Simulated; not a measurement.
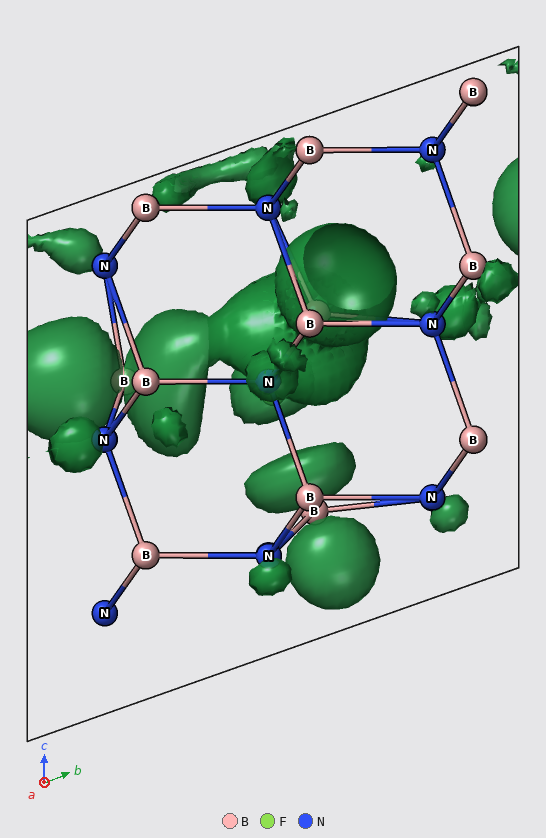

The picture shows: F on a nitrogen site in BN (54-site supercell, relaxed). Density of the Kohn–Sham states between −1.13 and −0.52 eV from the Fermi level (set midway between the highest filled and lowest empty level), scaled to one electron: green surface at 0.01 1/Å³, in the supercell (defect at the centre) seen along the a axis.

Host space group F-43m; k mesh 2×2×2, Gaussian smearing of 0.05 eV; spin-polarised. The host cell comes from a database of computed structures, not from a measurement. Periodic copies of the defect are only 7.7 Å apart, so its states may overlap. The defect started at one place with small seeded moments; other sites and spin states weren't tried.

Computed with DFT PBE, scalar-relativistic, plane waves, PAW.

Core electrons are frozen (PAW), so the fields are smoothed inside the atomic spheres.

Describe this state.

The summed density of these states is spread over much of the cell: about 25 % lies on the five atoms within 2.0 Å of the site, out of 54. The largest shares are on the F atom at the site (10 %). Shares are sums over atomic cells sized by the Bader volumes. Projected on a minimal set of atomic orbitals, a measure other than the cells, its character is B 2p (75 %) and N 2s (10 %). The window holds 2 spin-orbitals, filled. The perfect supercell's gap on this k mesh is 4.5 eV (semilocal functionals narrow gaps, and a coarse mesh can miss the band edges).

Time and hardware: 4 timed runs behind this (inputs of 54 atoms) took 1.4 s to 2.4 min of wall time each, on 4 threads of Intel Xeon 6975P-C (Granite Rapids). Launch command: `dft run input.yaml --threads 4 --pin off --max-ram 10240MiB --backend cpu --events-out ev --progress --plain --runs-dir out`. The machines were shared with other jobs. The program was a development build.
